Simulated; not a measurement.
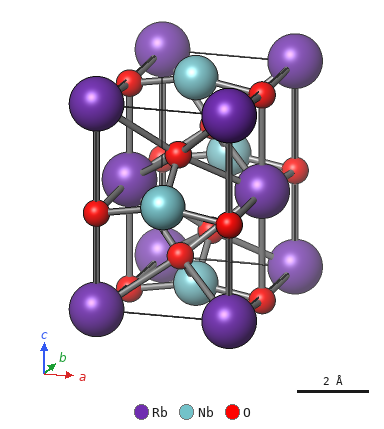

View slightly off an axis, drawn as a ball-and-stick model. The lines enclose the conventional unit cell; boundary atoms appear with their images.

The box has a = 3.97 Å, b = 6.01 Å, c = 6.08 Å, α = 90.00°, β = 90.00°, γ = 90.00°.

The composition is RbNbO3.

What are the crystal system and the lattice centring?

Base-centred orthorhombic.

Which of the 230 space groups is it?

Amm2 (No. 38), with Rb on 2a, Nb on 2b, O on 2a and O on 4e.

Origin of the cell: a measured structure from the Crystallography Open Database. Earlier steps of the study may have refined or changed the cell and positions. It was the input of a calculation with the program.

Run time: the run behind this (5 atoms in its input, 2 SCF iterations) took 9.1 s on one thread of Intel Xeon Platinum 8488C (Sapphire Rapids). The host was shared, so the time is rough. The program was a development build.
